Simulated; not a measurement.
Ni₃Ge

```
Ni Ge
1.0
     3.53033    0.00000    0.00000
     0.00000    3.53033    0.00000
     0.00000    0.00000    3.53033
Ni Ge
3 1
Cartesian
  1.7652 0.0000 1.7652
  0.0000 1.7652 1.7652
  1.7652 1.7652 0.0000
  0.0000 0.0000 0.0000
```

Space group Pm-3m; a cell that goes back to a database of computed crystals (as listed there, or changed since), not necessarily the ambient phase; computed pressure about −2 GPa in this cell; spin-polarised.

The calculation used DFT, LDA, PAW with the program's default frozen-core files, scalar-relativistic.

In a PAW calculation such maps are meaningful between the atoms, not at the nuclei.

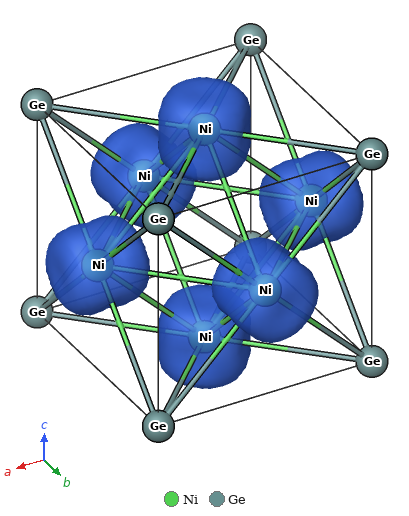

Figure 1. Isosurfaces of the spin density (up minus down) at +0.08 (blue) and −0.08 e/Å³ (red), seen at an oblique angle. Sticks mark near contacts.

Where is the spin, and how is it ordered?

The largest spin moments sit on Ni: +0.8 μB (×3) in one cell of 4 atoms, with smaller moments on Ge (up to +0.08 μB): parallel moments (a ferromagnetic arrangement) in this solution. The cell of the calculation (4 atoms) carries 2.4 μB of net spin moment. Only one sign reaches the isovalue.

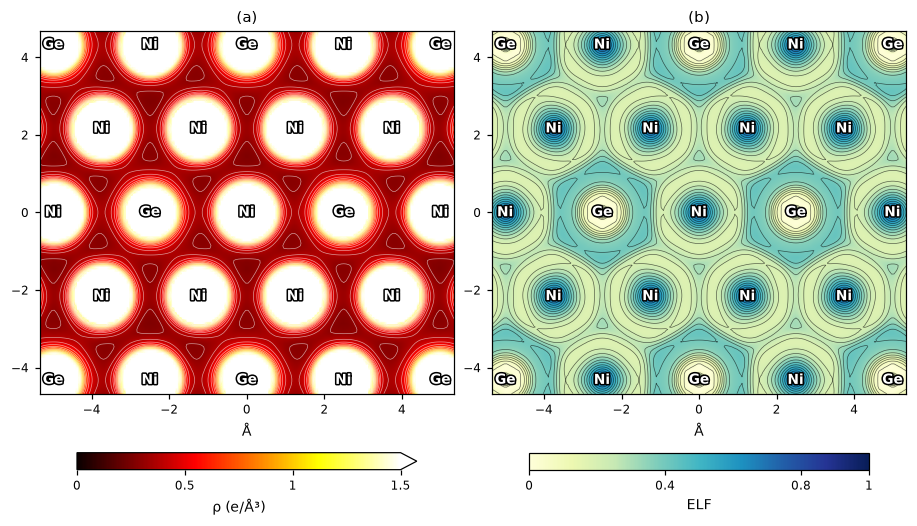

Figure 2. (a) valence electron density; (b) ELF on the (111) plane of the conventional cell.

Read the bonding off the picture.

The plane passes through Ni and Ge nuclei. Ni–Ni (2.50 Å): the density is about 0.33 e/Å³ at the midpoint; the ELF is about 0.25 at the midpoint; no localised pair shows between them. Ni–Ge (2.50 Å): ρ at the midpoint is about 0.36 e/Å³; the ELF is about 0.35 at the midpoint. Between the atoms the lowest density in this plane is 0.27 e/Å³. The features right at Ni lie inside the PAW spheres, where the map follows smoothed inner orbitals and isn't to be read closely.

Does the calculation give a band gap?

It is gapless in this calculation (a metal or semimetal).

Run time: the run behind this (4 atoms in its input) needed 6.2 s of wall time on 2 threads of Arm Neoverse V1, with a peak memory of 0.39 GiB. Command: `dft run input.yaml --threads 2 --pin off --max-ram 6144MiB --backend cpu --events-out ev --progress --plain --runs-dir out`. The host was shared, and the program was a development build.
